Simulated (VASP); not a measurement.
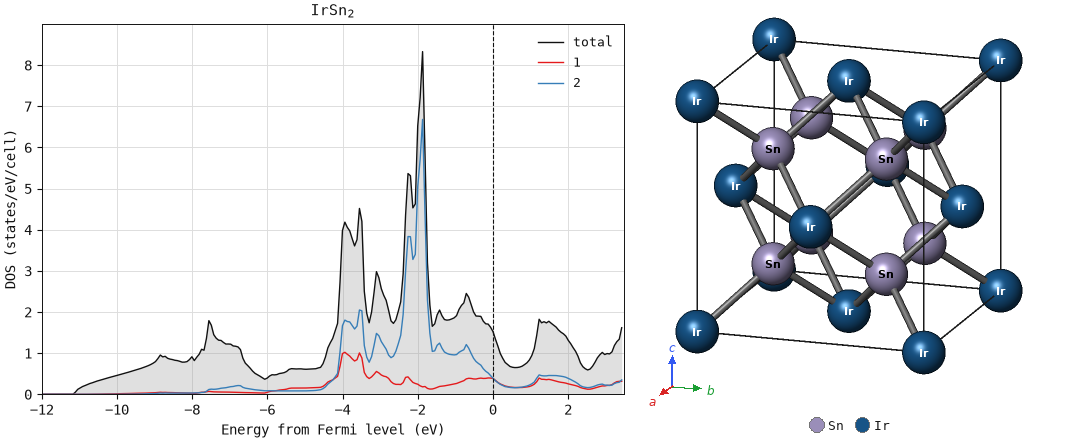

Density of states, beside the structure. Energies are counted from the Fermi level. The partial curves are projected inside the PAW spheres; the rest of the total lies in parts that aren't drawn and between the spheres.

Calculation on fluorite-type IrSn2, space group Fm-3m, 3 atoms in the primitive cell; cubic a = 6.436 Å.

VASP; PBE, VASP PAW PBE potentials, release 64 (Sn_d, Ir), no spin polarisation, no spin-orbit coupling, 12×12×12 k mesh in the self-consistent step, 520 eV cutoff, Gaussian smearing of 0.1 eV.

Q: The numbered curves are projections. Which is which? The candidates: Ir d, Sn p.

A: 1 is Sn p; 2 is Ir d.

Q: What is the density of states at the Fermi level?

A: It is a metal. The density of states is about 1.5 per eV and cell at the Fermi level (mean within 0.1 eV) and changes fast nearby: within 0.3 eV it runs from 0.82 to 1.9 per eV and cell.

The density of states was taken on a 18×18×18 mesh with the tetrahedron method. Spin-orbit coupling is left out, which matters for Ir and Sn. The cell was derived from a database entry in an earlier step, so it needn't be the measured one.

Run time: the VASP run behind this (3 atoms in its input) took 2.6 min on one MPI rank of Intel Xeon 6975P-C (Granite Rapids). Launch command: `mpirun -np 1 vasp_std > vasp.out`. The host was shared, so the time is rough.
